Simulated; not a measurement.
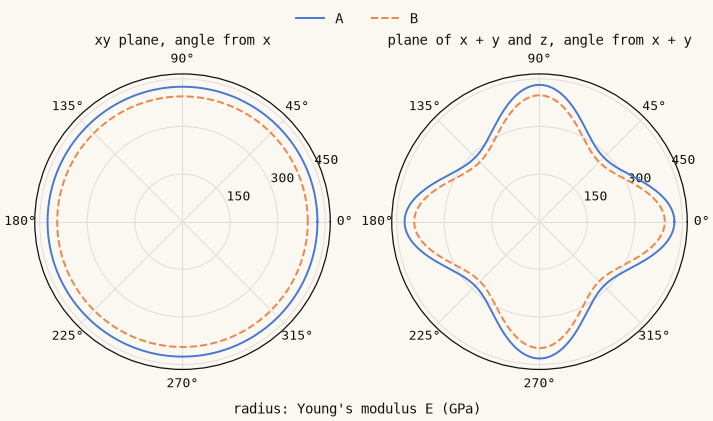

The figure compares two calculations of the directional Young's modulus. The first is for Rh, space group P6_3/mmc (No. 194).

Structure:
```xyz
2
Lattice="2.6761 0.0000 0.0000 -1.3380 2.3175 0.0000 0.0000 0.0000 4.3140" Properties=species:S:1:pos:R:3 pbc="T T T"
Rh    1.3380    0.7725    3.2355
Rh    0.0000    1.5450    1.0785
```

Computed with an electronic-structure code: elastic stress-strain coefficients at zero temperature from small strains of the given cell, Voigt order xx yy zz yz xz xy, Cartesian axes of the cell vectors; plane waves with PAW datasets, Γ-centred k mesh. Level: PBEsol, no spin polarisation.

- wave cutoff: 420 eV
- k mesh: 18×18×10
- occupations: Fermi–Dirac
- smearing width: 0.15 eV
- ions: relaxed
- strain amplitude: 0.005

In the second, the cell is compressed by 1.8 % in volume, to 13.13 Å³/atom, with its shape relaxed.

Which of A and B is the second calculation, and what did the change do?

Answer. A. The bulk modulus rises from 312.1 to 341.9 GPa (+10 %), the shear modulus rises from 122.6 to 131.8 GPa (+7.5 %), the least Young's modulus over all directions rises from 265.8 to 286.5 GPa (+7.8 %) and the largest rises from 398.2 to 431.1 GPa (+8.3 %). The shift of the bulk modulus amounts to a pressure derivative K′ = −d ln K/d ln V of 4.97.

For both, limits of the calculation: metal sensitive to the k mesh.

Time and hardware: of two timed runs behind this (PBEsol elastic-constant; inputs of 2 atoms), the shorter took 3.4 min of wall time and the longer 3.6 min, on one thread of AMD EPYC 9R45 (Zen 5). Launch command: `dft run input.yaml --threads 1 --pin off --max-ram 3072MiB --backend cpu --events-out ev --progress --plain --runs-dir out`. The hosts were shared, so the times are rough. The program was a development build.
